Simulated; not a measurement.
Geometry relaxation of Ta6H2C7 (part 2 of 3)

The same run, continued: Ta6H2C7 (slab, 30 atoms in the cell); DFT PBE+D3(BJ), scalar-relativistic, plane waves, PAW, no spin polarisation; cutoff 420 eV, 4×4×1 k-mesh, Gaussian smearing of 0.1 eV. The structure derives from an entry of the Crystallography Open Database. The input holds or restrains some coordinates. It belongs to a series of runs on one base structure; here: 1 C2H4 a cell, flat, over a hollow Ta-Ta-Ta site.

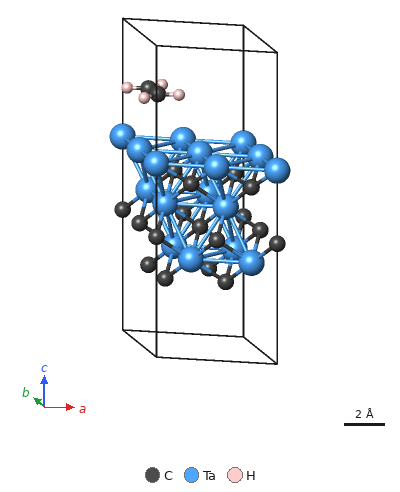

Figure 1. The geometry at step 1 of the log (ball-and-stick view of the cell of the calculation, with the vacuum cut short, seen slightly off an axis).

```
WARN: The output density's exchange-correlation potential varies sharply where the density is thin. Do not read a vacuum level from v_tot or v_xc, or from such a field of the output density. On a cell that repeats whose density bears no net charge and no dipole along the vacuum's axis use v_es (v_loc + v_h of the components); under efield.dipole_correction with no amplitude use v_es + v_field, which holds any external_charges[].barrier, or the levels of the report's work_function block, which leave it out; under a non-zero efield.amplitude the vacuum is tilted and has no level; on a cell that repeats and bears such a dipole with no correction it is tilted too, and efield.dipole_correction with no amplitude gives each side of its ramp a level where efield: is served; in a cell that repeats whose density bears a net charge (total_charge, or a fill off its count) it is curved and has none; of a slab under crystal.periodic whose density bears no net charge use v_es, which has a level on each side, short of where the two are joined; of another it falls or rises all the way out and has none; of a slab beside external_charges read slab_vacuum_level instead, which it has where they leave it neutral. The grid or the basis barely resolves most such structure, and the values can differ between equally converged runs; as a rule a tighter scf.convergence.dr2_threshold does not remove it. Where the density itself ripples (under the LDA too) a higher basis.ecutwfc lessens it. The files hold the spikes' plane waves up to the density's cutoff. Files: v_tot_of_output_density and the like, and their columns of v_z.tsv (output.write_potential); v_xc_of_output_density and the like, and their columns of v_comp_z.tsv (output.write_potential_components). Measured: with its Gaussian average of σ = 0.25 Å subtracted twice, the exchange-correlation potential is over 0.1 eV at 63 of the grid points where the equally averaged density (valence and model cores) is under 1e-3 e/Å³, and 0.235 eV at the most among them, at an averaged density of 6.9e-4 e/Å³. The input density's (outcome.potential() and, of a run that writes arrays, v_tot and v_xc) is over 0.1 eV, so measured, at 61 points of its own thin density, 0.235 eV at the most. See output.write_potential in the manual, Limitations
SCF converged after 7 iterations
Free energy (F): -122768.344105 eV
Harris-Foulkes:  -122768.344105 eV  (|F-HF|=7.26e-9)
Internal energy: -122768.259877 eV  (E = F + TS)
E sigma→0 (E₀):  -122768.301991 eV
Entropy (-TS):   -0.084228 eV (-2.808 meV/atom)
Fermi energy:    2.990840 eV
Dipole field:    D = 0.118606 V/Å  (p = 0.547544 e·Å, saw-weighted, corrected)
Work function:   Φ+ = 3.8937 eV   Φ− = 6.7895 eV
Levels:          The Fermi level and band energies are counted from a zero that moves with the ramp; work functions are not
--- Per-component energies (eV) ---
  E_band       = -4131.278892
  E_kinetic    = 5666.495512
  E_local      = -226011.010408  (includes V_loc(G=0)·N_el)
  E_nonlocal   = 556.531830
  E_hartree    = 110205.427883
  E_xc         = -3327.184382
  E_vxc        = -3324.286489  (∫ρ·V_xc dr)
  E_paw        = -102146.882246  (= ΣΔE_a)
  E_vpaw       = -1449.057283  (= ΣTr[D̂ρ^β])
  E_aug_tail   = -0.003361  (compensation charges beyond the density's cutoff)
  E_efield     = 0.032471  (sawtooth field / dipole correction)
  E_vefield    = 19.195572  (∫n·V_field dr)
  E_ewald      = 92296.770236
  E_disp       = -8.437413  (pairwise vdW)
  E_smearing   = -0.084228  (= −TS)
  E_closure    = -0.000000  (closes the sum)
  Σ components = -122768.344105   (vs F -122768.344105, Δ=0.00e0)
--- Forces (eV/Å), atoms counted from 1 ---
  atom   1  C      0.04013777     0.01205886     2.73854380
  atom   2  C      0.00019073     0.00949691     2.68750559
  atom   3  C     -0.03987035     0.01212609     2.73950605
  atom   4  C      0.00104195    -0.00684498     2.71425515
  atom   5  Ta    -0.00038140     0.09117618    -3.39419554
  atom   6  Ta     0.00773271    -0.03929130    -3.33362633
  atom   7  Ta    -0.00056677     0.02545691    -3.41318830
  atom   8  Ta    -0.00846782    -0.03844026    -3.33156869
  atom   9  C      0.00231660    -0.07002797     0.57258533
  atom  10  C     -0.00604042     0.01803273     0.67634030
  atom  11  C      0.00166119    -0.03129308     0.67318780
  atom  12  C      0.01085333     0.01781320     0.67858248
  atom  13  Ta    -0.00672910    -0.00263657    -0.00720636
  atom  14  Ta     0.00051760    -0.00139144    -0.00117112
  atom  15  Ta     0.00879101    -0.00076316    -0.00129771
  atom  16  Ta    -0.00033705     0.00414613     0.00363377
  atom  17  C      0.00557649    -0.00365844     0.00032427
  atom  18  C      0.00023637    -0.00189888     0.00287449
  atom  19  C      0.00230359    -0.00167889    -0.00054052
  atom  20  C     -0.00105058    -0.00024019     0.00696478
  atom  21  Ta    -0.00478696    -0.00210923    -0.00621578
  atom  22  Ta     0.00163048     0.00542392     0.00163224
  atom  23  Ta    -0.00367346    -0.00662854    -0.00532377
  atom  24  Ta     0.00107940     0.00120796     0.00231620
  atom  25  C      0.00182430     0.01301642     0.03325274
  atom  26  C     -0.00026911     0.00476670    -0.01227044
  atom  27  H     -0.00445914     0.00038419    -0.01488976
  atom  28  H      0.00023703    -0.00297453    -0.01452483
  atom  29  H     -0.00054821    -0.00301442     0.00243998
  atom  30  H     -0.00897408    -0.00221551     0.00214902
  max |Σ_I F_I| component: 7.49e-5 eV/Å
--- Band table (eV; the first three rows and the last of 10) ---
  k-point 0: bands = ["-65.4546", "-65.4280", "-65.4259", "-65.3757", "-65.1842", "-65.1630", "-65.1547", "-64.9457", "-64.7203", "-64.6921", "-64.6865", "-64.6841", "-32.3949", "-32.3689", "-32.3499", "-32.2706", "-32.1330", "-32.1187", "-32.1151", "-31.9286", "-31.9254", "-31.9182", "-31.9072", "-31.8427", "-31.8384", "-31.8111", "-31.7805", "-31.7745", "-31.7692", "-31.7539", "-31.5948", "-31.5742", "-31.5707", "-31.5649", "-31.5300", "-31.4716", "-31.4567", "-31.3832", "-31.3566", "-31.2850", "-31.2206", "-31.2141", "-31.2108", "-31.1668", "-31.1664", "-31.1654", "-31.0404", "-31.0404", "-12.4084", "-10.8238", "-9.1282", "-9.0778", "-9.0739", "-9.0188", "-8.1658", "-7.9681", "-7.9624", "-7.8156", "-6.6588", "-5.7127", "-5.7021", "-5.6939", "-5.3474", "-4.6639", "-4.5678", "-4.3793", "-4.1804", "-3.8868", "-2.6428", "-2.5834", "-2.4811", "-2.2373", "-2.0307", "-1.8760", "-1.8674", "-1.7311", "-1.7294", "-1.6725", "-1.6718", "-1.6028", "-1.5876", "-1.2707", "-1.1606", "-1.1586", "-0.9273", "-0.7843", "-0.7724", "-0.5727", "-0.1170", "-0.1145", "-0.0817", "-0.0244", "0.0071", "1.0415", "1.1723", "1.1726", "1.1843", "1.3904", "2.2256", "2.2296", "2.4442", "2.6235", "2.6268", "2.8880", "2.9312", "2.9341", "2.9418", "3.0949", "3.2559", "3.2891", "3.6559", "3.7975", "4.0838", "4.0966", "4.2760", "4.4844", "4.4998", "4.9627", "5.2907", "5.5150", "5.6018", "5.6705", "5.6916", "5.8015", "5.8761", "5.9205", "6.0254", "6.1139", "6.1864", "6.3005", "6.3432", "6.5094", "6.6351", "6.7605", "6.7769", "7.0279", "7.0438", "7.1273"]
  k-point 1: bands = ["-65.4506", "-65.4291", "-65.4280", "-65.3764", "-65.1810", "-65.1657", "-65.1549", "-64.9460", "-64.7158", "-64.6947", "-64.6865", "-64.6859", "-32.3417", "-32.3240", "-32.2858", "-32.2451", "-32.1306", "-32.1106", "-32.1034", "-31.9809", "-31.9706", "-31.9031", "-31.8990", "-31.8750", "-31.8132", "-31.8083", "-31.7972", "-31.7829", "-31.7603", "-31.7381", "-31.6065", "-31.5634", "-31.5329", "-31.5293", "-31.5003", "-31.4916", "-31.4841", "-31.4266", "-31.3659", "-31.2746", "-31.2273", "-31.2154", "-31.2151", "-31.2100", "-31.2096", "-31.1479", "-31.1228", "-31.0590", "-12.3832", "-10.5066", "-9.1021", "-8.9720", "-8.9137", "-8.8786", "-8.3836", "-8.1148", "-8.0816", "-7.9283", "-6.5971", "-6.0690", "-5.7966", "-5.7931", "-5.3252", "-4.3182", "-4.0536", "-4.0330", "-3.9476", "-3.6951", "-2.6253", "-2.6037", "-2.5237", "-2.2848", "-2.2013", "-1.8919", "-1.8088", "-1.7917", "-1.6093", "-1.5867", "-1.5641", "-1.5094", "-1.4725", "-1.2790", "-1.2512", "-1.2076", "-1.1574", "-1.1106", "-0.9027", "-0.6530", "-0.4495", "-0.1400", "-0.0768", "0.0433", "0.1209", "0.9840", "1.0582", "1.1786", "1.4119", "1.4958", "1.7298", "2.0236", "2.0956", "2.2661", "2.3284", "2.4178", "2.7579", "2.7902", "2.7971", "3.0671", "3.0897", "3.1875", "3.4914", "3.9274", "4.0620", "4.3756", "4.4532", "4.7279", "4.7309", "4.8710", "5.1453", "5.3917", "5.4639", "5.4897", "5.5993", "5.6776", "5.7299", "5.7540", "5.8771", "5.9286", "6.2660", "6.2806", "6.4607", "6.4753", "6.6108", "6.6282", "6.6781", "6.6888", "6.8215", "7.1014"]
  k-point 2: bands = ["-65.4445", "-65.4346", "-65.4280", "-65.3772", "-65.1748", "-65.1716", "-65.1550", "-64.9462", "-64.7070", "-64.7024", "-64.6871", "-64.6865", "-32.2774", "-32.2596", "-32.2019", "-32.1830", "-32.1002", "-32.0965", "-32.0885", "-32.0845", "-32.0582", "-32.0062", "-31.8734", "-31.8603", "-31.8391", "-31.7939", "-31.7686", "-31.7488", "-31.7307", "-31.6663", "-31.6453", "-31.6424", "-31.5828", "-31.5074", "-31.4746", "-31.4732", "-31.4382", "-31.3758", "-31.3182", "-31.3166", "-31.2735", "-31.2732", "-31.2517", "-31.2467", "-31.2142", "-31.2127", "-31.1052", "-31.1023", "-12.3593", "-9.7115", "-9.7017", "-8.7389", "-8.6920", "-8.6542", "-8.6319", "-8.2970", "-8.2834", "-7.9924", "-6.4472", "-6.4389", "-5.8764", "-5.8688", "-5.3035", "-4.0238", "-3.5797", "-3.4990", "-3.4187", "-3.3159", "-2.7408", "-2.6796", "-2.6517", "-2.5779", "-2.1287", "-2.0993", "-1.9772", "-1.8314", "-1.7740", "-1.5939", "-1.5643", "-1.4884", "-1.4618", "-1.4122", "-1.3356", "-1.3135", "-1.1679", "-1.1431", "-0.9679", "-0.7891", "-0.2164", "-0.1635", "0.1175", "0.1395", "0.1478", "0.2076", "1.0143", "1.1941", "1.2675", "1.8266", "1.8879", "1.9385", "1.9615", "2.0213", "2.1716", "2.2620", "2.4778", "2.4808", "2.6654", "2.7873", "2.9365", "2.9889", "3.6614", "3.9290", "3.9454", "4.1549", "4.2744", "4.3564", "4.6396", "4.7635", "4.8412", "5.0270", "5.0736", "5.2200", "5.4779", "5.5291", "5.7930", "5.9007", "6.0965", "6.2748", "6.2966", "6.3104", "6.4084", "6.4145", "6.5625", "6.7921", "7.0387", "7.0665", "7.1264", "7.1806"]
  k-point 9: bands = ["-65.4432", "-65.4375", "-65.4263", "-65.3773", "-65.1788", "-65.1632", "-65.1594", "-64.9462", "-64.7077", "-64.7010", "-64.6896", "-64.6846", "-32.2879", "-32.2466", "-32.2115", "-32.1675", "-32.0980", "-32.0956", "-32.0877", "-32.0786", "-32.0466", "-32.0304", "-31.8656", "-31.8470", "-31.8274", "-31.7997", "-31.7912", "-31.7724", "-31.7431", "-31.7081", "-31.6520", "-31.6193", "-31.5326", "-31.4778", "-31.4700", "-31.4606", "-31.4513", "-31.4088", "-31.3192", "-31.3150", "-31.2752", "-31.2718", "-31.2532", "-31.2448", "-31.2166", "-31.2104", "-31.1075", "-31.1002", "-12.3660", "-9.7113", "-9.6821", "-8.7060", "-8.6820", "-8.6617", "-8.5837", "-8.2956", "-8.2798", "-8.1112", "-6.4470", "-6.4404", "-5.8754", "-5.8697", "-5.2453", "-4.1131", "-3.5753", "-3.4623", "-3.3652", "-3.3361", "-2.8277", "-2.7175", "-2.6018", "-2.5375", "-2.2697", "-2.0097", "-1.9595", "-1.8301", "-1.7752", "-1.5897", "-1.5634", "-1.4828", "-1.4764", "-1.4323", "-1.3285", "-1.2543", "-1.1876", "-1.1405", "-0.9602", "-0.8383", "-0.2325", "-0.1449", "0.1204", "0.1403", "0.1449", "0.1996", "0.8607", "1.1930", "1.3016", "1.7482", "1.9298", "1.9720", "2.0331", "2.1331", "2.2186", "2.2850", "2.4782", "2.4810", "2.6900", "2.7538", "2.9367", "3.0226", "3.6753", "3.9136", "4.0800", "4.1893", "4.3138", "4.4062", "4.5045", "4.6496", "4.7764", "4.9745", "5.0736", "5.2426", "5.5129", "5.6947", "5.8081", "5.9228", "6.0997", "6.2295", "6.2836", "6.3324", "6.3710", "6.5262", "6.6034", "6.8284", "6.9736", "7.0575", "7.0784", "7.2165"]
--- Relaxed structure (16 steps of the walk, 16 accepted, 0 SCFs on fresh bases) ---
  F+E_penalty+E_count = -122768.34410533 eV   max|allowed force component| = 3.325e-2 eV/Å
  atoms:
    - { symbol: C, position: [0.1666666667, 0.3333333333, 0.3276656159] }
    - { symbol: C, position: [0.16666666670000002, 0.8333333333000001, 0.3276656159] }
    - { symbol: C, position: [0.6666666667, 0.3333333333, 0.3276656159] }
    - { symbol: C, position: [0.6666666667000001, 0.8333333333000001, 0.3276656159] }
    - { symbol: Ta, position: [0.33333333330000003, 0.16666666670000002, 0.3802160887] }
    - { symbol: Ta, position: [0.3333333333, 0.6666666667, 0.3802160887] }
    - { symbol: Ta, position: [0.8333333333000001, 0.16666666670000002, 0.3802160887] }
    - { symbol: Ta, position: [0.8333333333000001, 0.6666666667, 0.3802160887] }
    - { symbol: C, position: [0.5, 0.5, 0.4327665616] }
    - { symbol: C, position: [0.5, 0.0, 0.4327665616] }
    - { symbol: C, position: [0.0, 0.5, 0.4327665616] }
    - { symbol: C, position: [0.0, 0.0, 0.4327665616] }
    - { symbol: Ta, position: [0.6670625280517749, 0.33205635101633124, 0.48682193275777574] }
    - { symbol: Ta, position: [0.666940237296026, 0.8339439637570102, 0.48676145798608494] }
    - { symbol: Ta, position: [0.1650398513999517, 0.3320283742320659, 0.4868092254520405] }
    - { symbol: Ta, position: [0.16691536590218695, 0.8337388569187503, 0.4863297986819833] }
    - { symbol: C, position: [0.8334004729124936, 0.6660081841383731, 0.5396021535201497] }
    - { symbol: C, position: [0.8333366678341063, 0.16634881246573072, 0.5396913543076834] }
    - { symbol: C, position: [0.33267431585095364, 0.6659861691104655, 0.5396105546199796] }
    - { symbol: C, position: [0.3336033005680127, 0.1671787343780972, 0.5398017757649705] }
    - { symbol: Ta, position: [0.002508099519909157, 0.5043405644291596, 0.5903763589840696] }
    - { symbol: Ta, position: [0.0017719440947164798, -0.003019079631342452, 0.5878754129077147] }
    - { symbol: Ta, position: [0.50189040298658, 0.5033762489663246, 0.5869210409417956] }
    - { symbol: Ta, position: [0.49565213113313555, -0.0026457005825270595, 0.587822990933858] }
    - { symbol: C, position: [0.16882617867695132, 0.8363882933267452, 0.6548230404388345] }
    - { symbol: C, position: [0.0488291996737204, 0.5926039067202943, 0.6815348688062471] }
    - { symbol: H, position: [0.0775428449881711, 0.9480612630305556, 0.6690265815606777] }
    - { symbol: H, position: [0.3723294908879351, 0.949752104351173, 0.6687706412654292] }
    - { symbol: H, position: [0.17072393317234857, 0.5449393276626647, 0.7034410699067437] }
    - { symbol: H, position: [-0.12046693483749371, 0.5421171239574054, 0.7038415461498492] }
```

**Trajectory as extended XYZ (Å, eV, eV/Å), 7 of the 16 frames kept, from step=1 to step=16**
```
30
Lattice="6.2855 0.0000 0.0000 -3.1428 5.4434 0.0000 0.0000 0.0000 24.4151" Properties=species:S:1:pos:R:3:forces:R:3 step=1 energy=-122766.60013
C     0.0000    1.8145    8.0000    0.0159   0.0035   2.7007
C    -1.5714    4.5362    8.0000   -0.0019   0.0042   2.6500
C     3.1428    1.8145    8.0000   -0.0098  -0.0011   2.6841
C     1.5714    4.5362    8.0000    0.0031  -0.0083   2.7164
Ta    1.5714    0.9072    9.2830   -0.0173  -0.0258  -3.3570
Ta    0.0000    3.6289    9.2830   -0.0159  -0.0006  -3.3645
Ta    4.7141    0.9072    9.2830    0.0034  -0.0089  -3.3553
Ta    3.1428    3.6289    9.2830    0.0225   0.0259  -3.3425
C     1.5714    2.7217   10.5661   -0.0020  -0.0047   0.7009
C     3.1428    0.0000   10.5661    0.0075  -0.0179   0.7118
C    -1.5714    2.7217   10.5661    0.0087   0.0045   0.7025
C     0.0000    0.0000   10.5661   -0.0071   0.0102   0.7218
Ta    3.1428    1.8145   11.8828   -0.0670   0.0333   0.0513
Ta    1.5714    4.5362   11.8828   -0.0340  -0.0739  -0.0282
Ta    0.0000    1.8145   11.8828    0.0500   0.0576  -0.0189
Ta   -1.5714    4.5362   11.8828    0.0326  -0.0074  -0.1320
C     3.1428    3.6289   13.1943   -0.0728   0.0294  -0.0955
C     4.7141    0.9072   13.1943   -0.0678   0.0072  -0.0416
C     0.0000    3.6289   13.1943   -0.0027  -0.0053  -0.0370
C     1.5714    0.9072   13.1943    0.0020   0.0175  -0.0981
Ta   -1.5714    2.7217   14.3509    0.0662   0.1100   0.7911
Ta    0.0000    0.0000   14.3509   -0.1386   0.0186   0.0486
Ta    1.5714    2.7217   14.3509    0.0426  -0.0244  -0.1978
Ta    3.1428    0.0000   14.3509    0.0375   0.0049   0.2184
C    -1.5714    4.5362   17.1309   -0.5998   1.0915  -0.7303
C    -0.8082    3.4457   17.1309    0.8627  -1.1409  -0.4984
H    -2.6529    4.4464   17.1309   -0.3345   0.1790   0.0811
H    -1.1167    5.5215   17.1309   -0.0731   0.3644   0.1712
H     0.2732    3.5355   17.1309    0.2260  -0.1951   0.2477
H    -1.2629    2.4603   17.1309    0.0639  -0.4477   0.0982
```

Cost: the PBE+D3(BJ) relaxation behind this (30 atoms in its input) took 13 min of wall time on 4 threads of Arm Neoverse V1, with a peak memory of 2.7 GiB. Command: `dft run input.yaml --threads 4 --pin off --max-ram 10240MiB --backend cpu --events-out ev --progress --plain --runs-dir out`. The host was shared, and the program was a development build.
